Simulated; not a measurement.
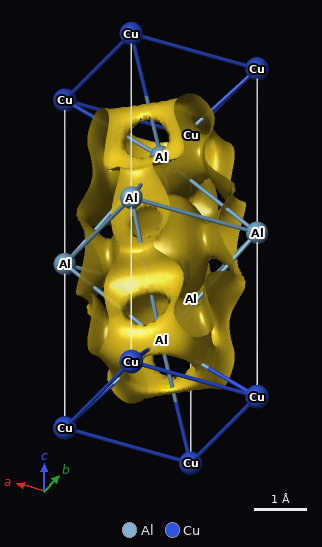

Figure 1: Al$_{3}$Cu. Isosurface of the electron localisation function at 0.55 (yellow), seen at an oblique angle. Core shells and regions of very low density are left out. Sticks mark near contacts.

Space group P4/mmm; a cell that goes back to a database of computed crystals (as listed there, or changed since), not necessarily the ambient phase; computed without spin polarisation.

These are results of an electronic-structure code, DFT LDA, scalar-relativistic, plane waves, PAW, not measurements.

In a PAW calculation such maps are meaningful between the atoms, not at the nuclei.

Question: What do the ELF domains correspond to?

Answer: The ELF exceeds this value in sheets that run through the cell in two directions, counted in one cell of 4 atoms. Any copies at cell faces, edges or corners count once. Along the contacts the grid gives the following. Al–Cu (2.56 Å): the ELF is about 0.45 at the midpoint. Al–Al (2.76 Å): the ELF peaks at about 0.60 between the atoms.

A run of the LDA cell relaxation behind this (4 atoms in its input) took 31 s of wall time on one thread of Intel Xeon 6975P-C (Granite Rapids), with a peak memory of 0.52 GiB. The host was shared, and the program was a development build.
